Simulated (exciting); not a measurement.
**Energy of Tb along an even scaling of the cell**

System: Tb (Im-3m, 1 atom in the cell).
Method: Kohn-Sham DFT of a periodic cell, PBEsol, all-electron LAPW+lo, shipped species files, spin-polarised (exciting sodium).

The 7 runs differ only in the geometry, by an even scaling of the cell at fixed fractional positions. The structure derives from an entry of the Crystallography Open Database.

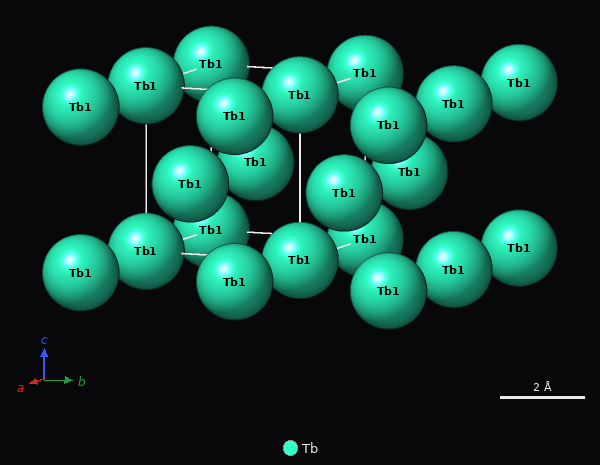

Figure 1. The structure of run 4 (spheres-only view of the cell 2 times as large as that of the calculation, set on its symmetry axes, repeated 2 × 2 × 1, seen slightly off an axis; atoms are numbered from 1 in the order of the input). An atom can appear more than once, as a periodic image.

## Input of run 4
```
<input>
  <title>Tb</title>
  <structure speciespath="./" tshift="false">
    <crystal scale="1">
      <basevect>-3.798349510498 3.798349510498 3.798349510498</basevect>
      <basevect>3.798349510498 -3.798349510498 3.798349510498</basevect>
      <basevect>3.798349510498 3.798349510498 -3.798349510498</basevect>
    </crystal>
    <species speciesfile="Tb.xml" rmt="2.3">
      <atom coord="0.000000000000 0.000000000000 0.000000000000" bfcmt="0 0 -8"/>
    </species>
  </structure>
  <groundstate do="fromscratch" ngridk="9 9 9" rgkmax="9.5" gmaxvr="14" lmaxapw="10" lmaxmat="10" lmaxvr="8" xctype="GGA_PBE_SOL" stype="Fermi Dirac" swidth="0.00183747" nempty="22" ValenceRelativity="iora*" epsengy="1e-05" epspot="1e-05" maxscl="90" tforce="true" outputlevel="normal">
    <spin reducebf="0.5"/>
  </groundstate>
  <properties>
    <chargedensityplot>
      <plot3d>
        <box grid="18 18 18">
          <origin coord="0 0 0"/>
          <point coord="1 0 0"/>
          <point coord="0 1 0"/>
          <point coord="0 0 1"/>
        </box>
      </plot3d>
    </chargedensityplot>
    <elfplot>
      <plot3d>
        <box grid="18 18 18">
          <origin coord="0 0 0"/>
          <point coord="1 0 0"/>
          <point coord="0 1 0"/>
          <point coord="0 0 1"/>
        </box>
      </plot3d>
    </elfplot>
    <exccplot>
      <plot3d>
        <box grid="18 18 18">
          <origin coord="0 0 0"/>
          <point coord="1 0 0"/>
          <point coord="0 1 0"/>
          <point coord="0 0 1"/>
        </box>
      </plot3d>
    </exccplot>
  </properties>
</input>
```

Command:
```bash
OMP_NUM_THREADS=1 exciting_smp
```

Run 5 has the same physical settings and fractional positions; its lattice vectors (Å) are:
```
  -2.023312    2.023312    2.023312
   2.023312   -2.023312    2.023312
   2.023312    2.023312   -2.023312
```

## Results, with one run withheld

| run | volume per atom (Å³) | free energy per atom, from the lowest run given (meV) |
| --- | --- | --- |
| 1 | 30.533 | 0.00 |
| 2 | 31.183 | 3.64 |
| 3 | 31.833 | 12.74 |
| 4 | 32.482 | 22.80 |
| 5 | 33.132 | ? |
| 6 | 33.782 | 46.30 |
| 7 | 34.431 | 59.16 |

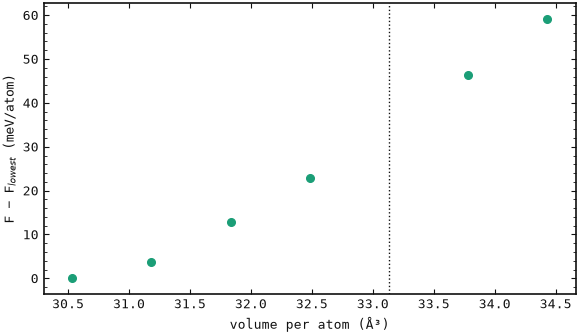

Figure 2. Free energy per atom of the runs given; the dotted line marks run 5.

Fit the runs given and predict run 5.

A cubic polynomial in V^(−2/3) (the Birch–Murnaghan form), fitted to the 6 runs given, misses them by at most 0.66 meV per atom. With x = V^(−2/3) − 0.09854 Å⁻², it reads F = 20.012 − 8196.5 x + 5.6008e+05 x² + 5.2235e+07 x³ (meV per atom). At run 5 it gives 34.35 meV per atom, and the run itself gives 34.53. The fit has no minimum inside this range.

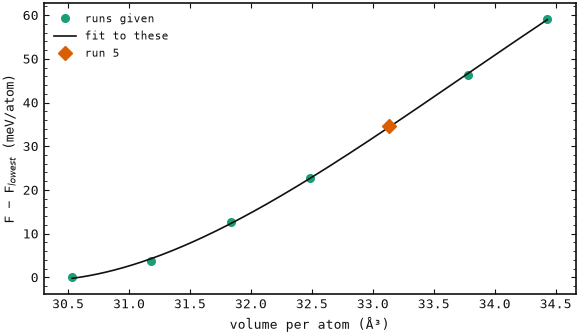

Figure 3. The fit and the withheld run.

## Some lines of the output (run 5)
```
[...]
 DOS at Fermi energy (states/Ha/cell)       :       275.08947216
 Absolute change in total energy   (target) :  0.152252E-03  ( 0.100000E-04)
 Total energy                               :    -11715.17695771
 Fermi energy                               :         0.29217834
 DOS at Fermi energy (states/Ha/cell)       :       275.08938264
 Absolute change in total energy   (target) :  0.946685E-04  ( 0.100000E-04)
 Total energy                               :    -11715.17694902
 DOS at Fermi energy (states/Ha/cell)       :       275.08942699
 Absolute change in total energy   (target) :  0.869525E-05  ( 0.100000E-04)
 Total energy                               :    -11715.17695768
 DOS at Fermi energy (states/Ha/cell)       :       275.08942989
 Absolute change in total energy   (target) :  0.866772E-05  ( 0.100000E-04)
 Total energy                               :    -11715.17695864
 DOS at Fermi energy (states/Ha/cell)       :       275.08942748
```

Notes: Points of doubt noted for this run: forces with spin.

Wall-clock times: PBEsol equation of state (6 runs), 2.1 to 3 min each; PBEsol single point, 3.6 min. They ran on one thread of Arm Neoverse V2. Each time covers all that its run computed. The hosts were shared, so the times are rough.
